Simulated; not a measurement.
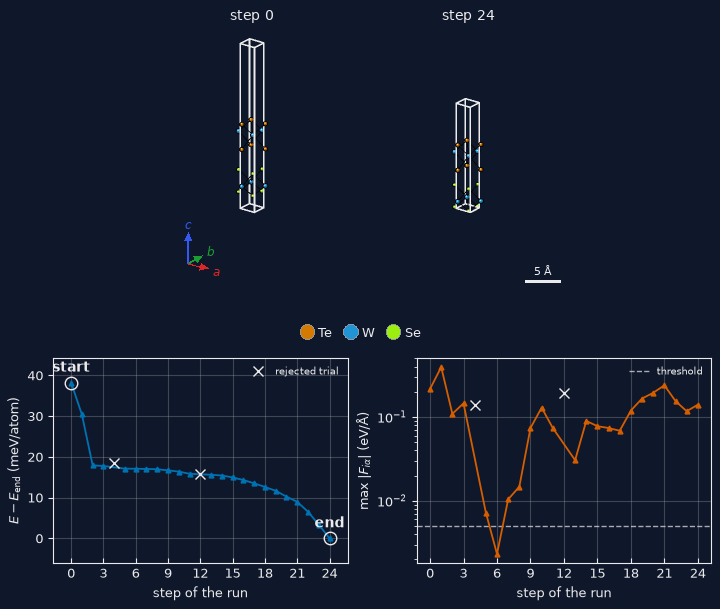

First and last geometry of a relaxation of a crystal of TeWSe (set up in P3m1), with the history of the run. A ball-and-stick model of the cell of the calculation, seen slightly off an axis.

These are results of an electronic-structure code, DFT PBE+D3(BJ), scalar-relativistic, plane waves, PAW, not measurements. (plane-wave cutoff 420 eV; k-point mesh 12 × 12 × 2; occupations gaussian; smearing width 0.02 eV; no spin polarisation; cell and atoms relaxed; force threshold 0.005 eV/Å; at most 80 steps)

Read the history and describe the run.

The run was cut off at its time limit before the relaxation converged, so the last structure is only a point on the way. A Te atom moves most relative to the cell: 1.60 Å along +c. Largest moves by element: Te 1.60 Å, Se 1.52 Å, W 0.92 Å. Cell: a = b 3.437 → 3.381 Å (−1.6 %), c 24.474 → 15.599 Å (−36.3 %). Volume −38.3 %. Near-neighbour distances that change, for instance: Se–W 2.578 → 2.553 Å, Te–W 2.725 → 2.704 Å. The space group stays P3m1 (No. 156). The energy falls by 38.2 meV per atom in 22 accepted moves (24 points after the start). The largest force component goes from 0.22 to 0.14 eV/Å. Pressure: −1.67 GPa at the start and 0.52 GPa at the end. The line search rejected the trial steps at points 4, 12 of the run, counted from 0. The run took about 24 core-minutes on a shared host.
